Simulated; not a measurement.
System: ZnPd, space group P4/mmm (No. 123).

Starting cell:
```cif
data_structure
_symmetry_space_group_name_H-M 'P 1'
_symmetry_Int_Tables_number 1
_cell_length_a 2.8991
_cell_length_b 2.8991
_cell_length_c 3.3460
_cell_angle_alpha 90.000
_cell_angle_beta 90.000
_cell_angle_gamma 90.000
_cell_volume 28.12
loop_
_atom_site_label
_atom_site_type_symbol
_atom_site_fract_x
_atom_site_fract_y
_atom_site_fract_z
_atom_site_occupancy
Zn1 Zn 0.50000 0.50000 0.50000 1
Pd1 Pd 0.00000 0.00000 0.00000 1
```

Input of one of the runs behind the figure:
```
crystal:
  lattice:
    - [2.8991378029, 0.0, 0.0]
    - [0.0, 2.8991378029, 0.0]
    - [0.0, 0.0, 3.346]
  atoms:
    - { symbol: Zn, position: [0.5, 0.5, 0.5] }
    - { symbol: Pd, position: [0.0, 0.0, 0.0] }
kpoints:
  mp_grid: { grid: [14, 14, 12] }
  band_path:
    path:
      - [0.0, 0.0, 0.0]
      - [0.0, 0.5, 0.0]
      - [0.5, 0.5, 0.0]
      - [0.0, 0.0, 0.0]
      - [0.0, 0.0, 0.5]
      - [0.0, 0.5, 0.5]
      - [0.5, 0.5, 0.5]
      - [0.0, 0.0, 0.5]
      - [0.0, 0.5, 0.0]
    npoints: 8
scf:
  occupations: { method: fermi_dirac, width: 0.08 }
hamiltonian:
  xc: pbe
  pseudopotentials: { kind: all_electron, lapw: { basis_error: 0.001 } }
output:
  forces: true
  stress: true
  eigenvalues: true
  populations: true
  dos: { projected: true, de: 0.2, e_range: [-14, 8] }
```

Launched with:
```bash
dft run input.yaml --threads 1 --pin off --max-ram 2048MiB --backend cpu --events-out ev --progress --plain --runs-dir out
```

Computed with an electronic-structure code: periodic Kohn-Sham DFT of a crystal at fixed atoms, scaled to the stated factor times the given cell; pressure positive in compression, energy less spherical unpolarised free atoms. Level: PBE.

| setting | value |
| --- | --- |
| method | all-electron LAPW |
| relativity | scalar |
| k mesh | 14×14×12 |
| occupations | Fermi–Dirac |
| smearing width | 0.08 eV |
| basis error target | 1 (meV/atom) |
| nucleus | Gaussian |

V(given) is 14.06 Å³/atom.

Describe the result: the energy less free atoms and pressure against V/V(given). The V/V(given) takes the values 0.950, 0.975, 1.000, 1.025, 1.050.

A third-order Birch–Murnaghan fit gives V0 = 14.43 Å³/atom, B0 = 140 GPa and B′ = 5.3. The energy less free atoms is −2.9362 eV/atom at V/V(given) 0.950 and −2.9735 eV/atom at 1.050; the lowest computed point is at V/V(given) 1.025 (−2.9768 eV/atom), and no other minimum shows. The pressure falls from 13.2 GPa at V/V(given) 0.950 to −3.1 GPa at 1.050, and changes sign near 1.026.

| V/V(given) | energy less free atoms (eV/atom) | pressure (GPa) |
| --- | --- | --- |
| 0.950 | −2.9362 | 13.2 |
| 0.975 | −2.9595 | 8.2 |
| 1.000 | −2.9725 | 3.8 |
| 1.025 | −2.9768 | 0.1 |
| 1.050 | −2.9735 | −3.1 |

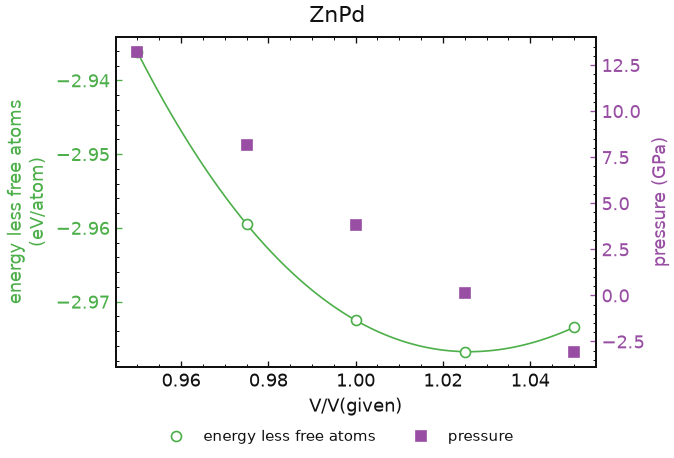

Caveats: the atomic fractions, and in a volume scan the shape, are frozen while scaling, which makes layered, chain and framework solids too stiff.

Run times: 5 timed runs behind this (inputs of 2 atoms) took 36 to 42 s of wall time each (median 40 s), on one thread (processor not recorded). The program was a development build.
